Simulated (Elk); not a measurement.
Density-of-states calculation of TiPt

TiPt (Pm-3m, 4 atoms in the cell), computed with DFT, PBEsol, all-electron APW+lo, core hole, Dirac cores, scalar-relativistic bands, no spin polarisation (Elk 11.2.3 (patched build)).

The structure derives from an entry of the Crystallography Open Database. It belongs to a series of runs on one base structure; here: hole of 0.5 electron in 2p3/2 of atom 3 (Pt).

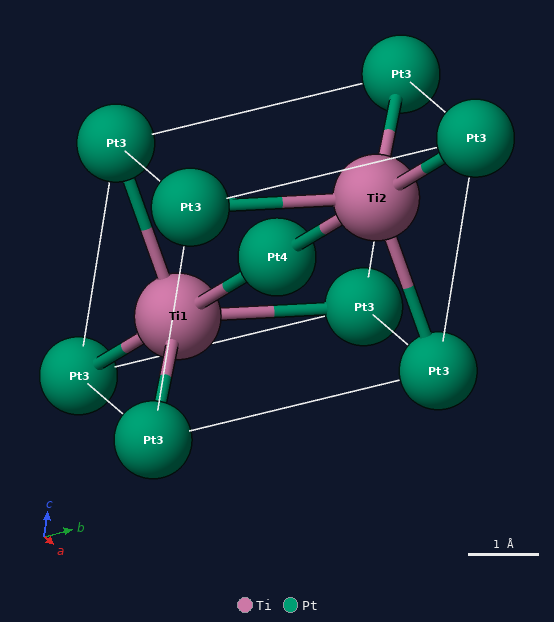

The structure as given in the input (ball-and-stick view of the cell of the calculation, seen slightly off an axis; atoms are numbered from 1 in the order of the input). Near neighbours in the crystal (not all of them lie inside the picture): Ti has 8 Pt at 2.76 Å; Pt has 8 Ti at 2.76 Å.

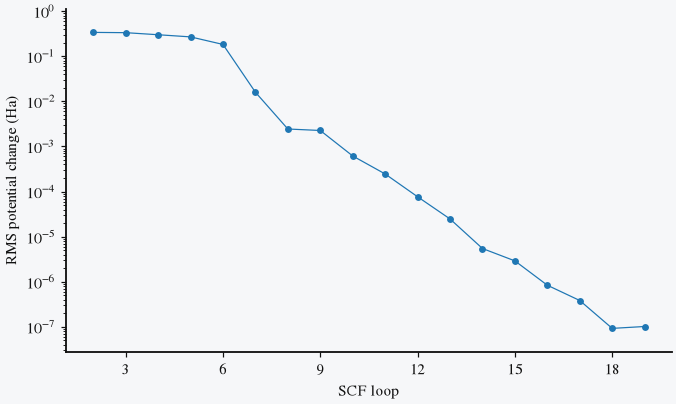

Convergence of the self-consistent field: RMS potential change against the SCF loop. The residual falls almost steadily, with no more than small rises.

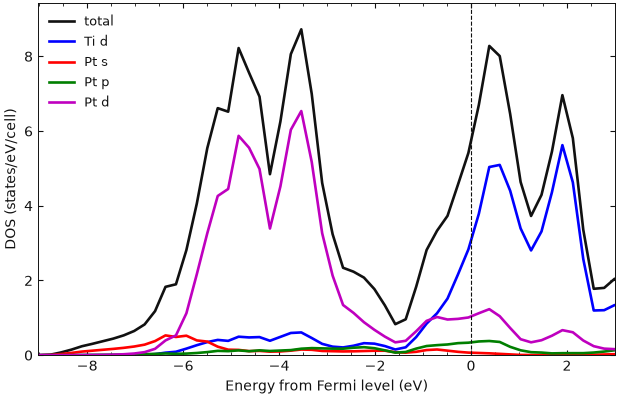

Density of states (resolved by atom and angular momentum inside the muffin-tin spheres), with energies from the Fermi level.

The input that produced these results follows, with the program's output.

**Input (elk.in)**
```
tasks
  0
  10

xctype
  22

rgkmax
  7.0

gmaxvr
  12.0

lmaxapw
  8

lmaxo
  6

lmaxi
  3

nrmtscf
  1.5

nempty
  10

epspot
  1e-06

epsengy
  1e-05

maxscl
  120

lradstp
  4

swidth
  0.003

sppath
  './'

avec
  0.00000000000 6.03200578981 6.03200578981
  6.03200578981 0.00000000000 6.03200578981
  6.03200578981 6.03200578981 0.00000000000

atoms
  3
  'Ti.in'
  2
  0.250000000000 0.250000000000 0.250000000000   0.000 0.000 0.000
  0.750000000000 0.750000000000 0.750000000000   0.000 0.000 0.000
  'Pt_h1.in'
  1
  0.000000000000 0.000000000000 0.000000000000   0.000 0.000 0.000
  'Pt.in'
  1
  0.500000000000 0.500000000000 0.500000000000   0.000 0.000 0.000

ngridk
  7 7 7

wplot
  150 100 1
  -0.45 0.75
```

Run as:
```bash
OMP_NUM_THREADS=1 elk
```

**Standard output**
```
┌─────────────────────────────────┐
│ Elk code version 11.2.3 started │
└─────────────────────────────────┘

Info(readinput): the functional depends on the density's gradient
 twice the muffin-tin radial points are taken where nrmtscf is not given

┌──────────────────┐
│ Current task : 0 │
└──────────────────┘

Warning(gndstate): core states of species 2 leak from the muffin-tin :   0.2681601482E-03

Warning(gndstate): core states of species 3 leak from the muffin-tin :   0.3122675557E-03

┌───────────────────┐
│ Current task : 10 │
└───────────────────┘

Info(writedos):
 Total density of states written to TDOS.OUT

 Partial density of states written to PDOS_Sss_Aaaaa.OUT
 for all species and atoms

 Spin-quantisation axis :    0.000000000       0.000000000       1.000000000

 Eigenvalues of a random matrix symmetrised with the site
 symmetries in the Yₗₘ basis written to ELMIREP.OUT for all
 species and atoms. Degenerate eigenvalues correspond to
 irreducible representations of each site symmetry group

 Interstitial density of states written to IDOS.OUT

 Fermi energy is at zero in plots

 DOS units are states/Hartree/unit cell

┌──────────────────┐
│ Elk code stopped │
└──────────────────┘
```

**INFO.OUT (set-up, first and last loops)**
```
┌─────────────────────────┐
│ Elk code version 11.2.3 │
└─────────────────────────┘

All units are atomic (Hartree, Bohr, etc.)

┌─────────────────────────────────────────────────┐
│ Ground-state run starting from atomic densities │
└─────────────────────────────────────────────────┘

Lattice vectors :
   0.000000000       6.032005790       6.032005790
   6.032005790       0.000000000       6.032005790
   6.032005790       6.032005790       0.000000000

Reciprocal lattice vectors :
 -0.5208205634      0.5208205634      0.5208205634
  0.5208205634     -0.5208205634      0.5208205634
  0.5208205634      0.5208205634     -0.5208205634

Unit cell volume      :    438.9501935
Brillouin zone volume :   0.5650987677

Muffin-tin inner radius fraction :   0.1000000000E-01

Nuclei treated as point charges

Species : 1 (Ti)
 parameters loaded from : Ti.in
 name : titanium
 nuclear charge    :   -22.00000000
 electronic charge :    22.00000000
 atomic mass :    87256.20317
 muffin-tin radius :    2.290000000
 number of radial points in muffin-tin :    749
 inner part over the whole radius :   0.9306612033E-02
 number on inner part of muffin-tin    :    529
 approximate nuclear radius :   0.6805665174E-04
 number of mesh points to nuclear radius :    259
 atomic positions (lattice), magnetic fields (Cartesian) :
  1 :   0.25000000  0.25000000  0.25000000    0.00000000  0.00000000  0.00000000
  2 :  -0.25000000 -0.25000000 -0.25000000    0.00000000  0.00000000  0.00000000

Species : 2 (Pt_h1)
 parameters loaded from : Pt_h1.in
 name : platinum
 nuclear charge    :   -78.00000000
 electronic charge :    78.00000000
 atomic mass :    355605.4401
 muffin-tin radius :    2.670000000
 number of radial points in muffin-tin :   1049
 inner part over the whole radius :   0.9563674642E-02
 number on inner part of muffin-tin    :    757
 approximate nuclear radius :   0.1029052813E-03
 number of mesh points to nuclear radius :    411
 atomic positions (lattice), magnetic fields (Cartesian) :
  1 :   0.00000000  0.00000000  0.00000000    0.00000000  0.00000000  0.00000000

Species : 3 (Pt)
 parameters loaded from : Pt.in
 name : platinum
 nuclear charge    :   -78.00000000
 electronic charge :    78.00000000
 atomic mass :    355605.4401
 muffin-tin radius :    2.670000000
 number of radial points in muffin-tin :   1049
 inner part over the whole radius :   0.9563674642E-02
 number on inner part of muffin-tin    :    757
 approximate nuclear radius :   0.1029052813E-03
 number of mesh points to nuclear radius :    411
 atomic positions (lattice), magnetic fields (Cartesian) :
  1 :   0.50000000  0.50000000  0.50000000    0.00000000  0.00000000  0.00000000

Total number of atoms per unit cell :    4
Total muffin-tin volume :    260.0665020
 ratio of muffin-tin to unit cell volume :   0.5924738294

Spin treatment :
 spin-unpolarised

Number of Bravais lattice symmetries :   48
Number of crystal symmetries         :   48
Crystal has inversion symmetry
Real symmetric eigensolver will be used

k-point grid :      7     7     7
k-point offset :    0.000000000       0.000000000       0.000000000
k-point set is reduced with full crystal symmetry group
Total number of k-points :       20

Muffin-tin radius times maximum |G+k| :    7.000000000
 using average radius
Maximum |G+k| for APW functions       :    2.822580645
Maximum (1/2)|G+k|²                   :    3.983480749
Maximum |G| for potential and density :    12.00000000
Constant for pseudocharge density :    8
 order of it for each species :   15  15  15
 order of it for pair densities of each species (exact exchange by exxq0 0: 15) :    8  11  11
Radial integration step length :    4

G-vector grid sizes :     35    35    35
Number of G-vectors :    12675

Maximum angular momentum used for
 APW functions            :    8
 outer part of muffin-tin :    6
 inner part of muffin-tin :    3

Total nuclear charge    :   -200.0000000
Total core charge       :    115.5000000
Total valence charge    :    84.50000000
Total excess charge     :    0.000000000
Total electronic charge :    200.0000000

Effective Wigner radius, rₛ :   0.8061803591

Number of empty states         :     40
Total number of valence states :     83
Total number of core states    :    116

Third-order local-orbitals added for an l without core states : T
Total number of local-orbitals :    112

Exchange-correlation functional :     22     0     0
 PBEsol, Phys. Rev. Lett. 100, 136406 (2008)
 gradient requirement :    1
 generalised gradient approximation (GGA)

Smearing type :    3
 Fermi-Dirac
Smearing width :   0.3000000000E-02
Effective electronic temperature (K) :    947.3250744

Mixing type :    3
 Broyden mixing, J. Phys. A: Math. Gen. 17, L317 (1984)

Kohn-Sham potential initialised from atomic data

┌──────────────────────────────┐
│ Self-consistent loop started │
└──────────────────────────────┘

┌─────────────────┐
│ Loop number : 1 │
└─────────────────┘

Energies :
 Fermi                       :     0.23748013520518
 sum of occupied eigenvalues :     -23536.642754885
 electron kinetic            :      43686.738131144
 core electron kinetic       :      41893.130200314
 Coulomb                     :     -81284.112027639
 Coulomb potential           :     -66247.195583065
 nuclear-nuclear             :     -3545.6885913296
 electron-nuclear            :     -89312.888754521
 Hartree                     :      11574.465318211
 Madelung                    :     -48160.514236107
 xc potential                :     -976.18530296446
 exchange                    :     -767.80659906919
 correlation                 :     -12.927248499537
 electron entropic           :    -0.50641534419937E-02
 total energy                :     -38378.112808217

Charges :
 core                        :    115.5000000
 valence                     :    84.50000000
 interstitial                :    6.334807661
 muffin-tins (core leakage)
  species : 1 (Ti)
   atom 1                    :    20.25113177     ( -0.7469124643E-06)
   atom 2                    :    20.25113177     ( -0.7469124643E-06)
  species : 2 (Pt_h1)
   atom 1                    :    76.58782004     (  0.3070131956E-03)
  species : 3 (Pt)
   atom 1                    :    76.57510876     (  0.3570126371E-03)
 total in muffin-tins        :    193.6651923
 total calculated charge     :    199.9982142
 total charge                :    200.0000000
 error                       :   0.1785780396E-02

┌─────────────────┐
│ Loop number : 2 │
└─────────────────┘

Energies :
 Fermi                       :     0.23836919290863
 sum of occupied eigenvalues :     -23537.090068976
 electron kinetic            :      43687.504356687
 core electron kinetic       :      41893.145516341
 Coulomb                     :     -81285.163649914
 Coulomb potential           :     -66245.273753877
 nuclear-nuclear             :     -3545.6885913296
 electron-nuclear            :     -89316.957177677
 Hartree                     :      11577.482119093
 Madelung                    :     -48162.526772975
 xc potential                :     -979.32067178543
 exchange                    :     -767.85687062932
 correlation                 :     -12.927756807536
 electron entropic           :    -0.49723301298540E-02
 total energy                :     -38378.448892994

Charges :
 core                        :    115.5000000
 valence                     :    84.50000000
 interstitial                :    6.309821359
 muffin-tins (core leakage)
  species : 1 (Ti)
   atom 1                    :    20.22268621     ( -0.7469134307E-06)
   atom 2                    :    20.22268621     ( -0.7469134307E-06)
  species : 2 (Pt_h1)
   atom 1                    :    76.62506085     (  0.3056752489E-03)
  species : 3 (Pt)
   atom 1                    :    76.61974538     (  0.3554972361E-03)
 total in muffin-tins        :    193.6901786
 total calculated charge     :    199.9982389
 total charge                :    200.0000000
 error                       :   0.1761052816E-02

RMS change in Kohn-Sham potential (target) :   0.3382340157     (  0.1000000000E-05)
Absolute change in total energy (target)   :   0.3360847765     (  0.1000000000E-04)

[... loops left out ...]

┌──────────────────┐
│ Loop number : 19 │
└──────────────────┘

Energies :
 Fermi                       :     0.34960376684445
 sum of occupied eigenvalues :     -23528.420285557
 electron kinetic            :      43712.290034104
 core electron kinetic       :      41895.106983892
 Coulomb                     :     -81307.891291624
 Coulomb potential           :     -66211.228609032
 nuclear-nuclear             :     -3545.6885913296
 electron-nuclear            :     -89397.660353892
 Hartree                     :      11635.457653597
 Madelung                    :     -48202.276987109
 xc potential                :     -1029.4817106292
 exchange                    :     -769.20143311644
 correlation                 :     -12.937217227669
 electron entropic           :    -0.48565882446116E-02
 total energy                :     -38377.744764453

Charges :
 core                        :    115.5000000
 valence                     :    84.50000000
 interstitial                :    5.587762621
 muffin-tins (core leakage)
  species : 1 (Ti)
   atom 1                    :    20.03502347     ( -0.7469827086E-06)
   atom 2                    :    20.03502347     ( -0.7469827086E-06)
  species : 2 (Pt_h1)
   atom 1                    :    77.18144787     (  0.2681601430E-03)
  species : 3 (Pt)
   atom 1                    :    77.16074257     (  0.3122675452E-03)
 total in muffin-tins        :    194.4122374
 total calculated charge     :    199.9985753
 total charge                :    200.0000000
 error                       :   0.1424673904E-02

RMS change in Kohn-Sham potential (target) :   0.1021135877E-06 (  0.1000000000E-05)
Absolute change in total energy (target)   :   0.1588843588E-05 (  0.1000000000E-04)

Convergence targets achieved

┌──────────────────┐
│ Loop number : 20 │
└──────────────────┘

Energies :
 Fermi                       :     0.34960374899274
 sum of occupied eigenvalues :     -23528.420286819
 electron kinetic            :      43712.290031330
 core electron kinetic       :      41895.106983573
 Coulomb                     :     -81307.891288990
 Coulomb potential           :     -66211.228615816
 nuclear-nuclear             :     -3545.6885913296
 electron-nuclear            :     -89397.660341718
 Hartree                     :      11635.457644058
 Madelung                    :     -48202.276981082
 xc potential                :     -1029.4817023337
 exchange                    :     -769.20143303328
 correlation                 :     -12.937217225491
 electron entropic           :    -0.48565886925883E-02
 total energy                :     -38377.744764507

Charges :
 core                        :    115.5000000
 valence                     :    84.50000000
 interstitial                :    5.587762662
 muffin-tins (core leakage)
  species : 1 (Ti)
   atom 1                    :    20.03502359     ( -0.7469820211E-06)
   atom 2                    :    20.03502359     ( -0.7469820211E-06)
  species : 2 (Pt_h1)
   atom 1                    :    77.18144782     (  0.2681601482E-03)
  species : 3 (Pt)
   atom 1                    :    77.16074233     (  0.3122675557E-03)
 total in muffin-tins        :    194.4122373
 total calculated charge     :    199.9985753
 total charge                :    200.0000000
 error                       :   0.1424673979E-02

┌──────────────────────────────┐
│ Self-consistent loop stopped │
└──────────────────────────────┘

Warning : core states of species 2 leak from the muffin-tin :   0.2681601482E-03

Warning : core states of species 3 leak from the muffin-tin :   0.3122675557E-03

Wrote STATE.OUT
```

**File EVALCORE.OUT**
```
Species :    1 (Ti), atom :    1
 n =  1, l =  0, k =  1 :   -178.1460702
 n =  2, l =  0, k =  1 :   -19.17645585
 n =  2, l =  1, k =  1 :   -15.92473240
 n =  2, l =  1, k =  2 :   -15.71301837

Species :    1 (Ti), atom :    2
 n =  1, l =  0, k =  1 :   -178.1460702
 n =  2, l =  0, k =  1 :   -19.17645585
 n =  2, l =  1, k =  1 :   -15.92473240
 n =  2, l =  1, k =  2 :   -15.71301837

Species :    2 (Pt_h1), atom :    1
 n =  1, l =  0, k =  1 :   -2882.877336
 n =  2, l =  0, k =  1 :   -508.5286717
 n =  2, l =  1, k =  1 :   -488.0973765
 n =  2, l =  1, k =  2 :   -424.2231749
 n =  3, l =  0, k =  1 :   -119.5765028
 n =  3, l =  1, k =  1 :   -110.3056441
 n =  3, l =  1, k =  2 :   -96.17394431
 n =  3, l =  2, k =  2 :   -80.72997892
 n =  3, l =  2, k =  3 :   -77.64728512
 n =  4, l =  0, k =  1 :   -25.45224436
 n =  4, l =  1, k =  1 :   -21.47466941
 n =  4, l =  1, k =  2 :   -18.09404053
 n =  4, l =  2, k =  2 :   -11.55198400
 n =  4, l =  2, k =  3 :   -10.91473239
 n =  5, l =  0, k =  1 :   -3.374679505

Species :    3 (Pt), atom :    1
 n =  1, l =  0, k =  1 :   -2876.594005
 n =  2, l =  0, k =  1 :   -504.6136895
 n =  2, l =  1, k =  1 :   -483.6033980
 n =  2, l =  1, k =  2 :   -420.0887459
 n =  3, l =  0, k =  1 :   -118.1813105
 n =  3, l =  1, k =  1 :   -108.7602061
 n =  3, l =  1, k =  2 :   -94.79838199
 n =  3, l =  2, k =  2 :   -79.12437476
 n =  3, l =  2, k =  3 :   -76.11450352
 n =  4, l =  0, k =  1 :   -25.03578980
 n =  4, l =  1, k =  1 :   -21.04174815
 n =  4, l =  1, k =  2 :   -17.71281879
 n =  4, l =  2, k =  2 :   -11.17523849
 n =  4, l =  2, k =  3 :   -10.55616863
 n =  5, l =  0, k =  1 :   -3.284663344
```

**Summary**

- outcome: converged
- space group (tolerance 0.01 Å): Pm-3m (221)
- total energy: −38377.744765 hartree
- Fermi energy: 0.349604 hartree
- hardware: 1 thread of Arm Neoverse V2, 24 GiB of memory available, shared host
- wall time: 40 s
- peak memory: 0.08 GiB

**Remarks**

Warnings of the run: core states of species 2 leak from the muffin-tin; core states of species 3 leak from the muffin-tin. Spin–orbit coupling is left out, which matters for Pt.
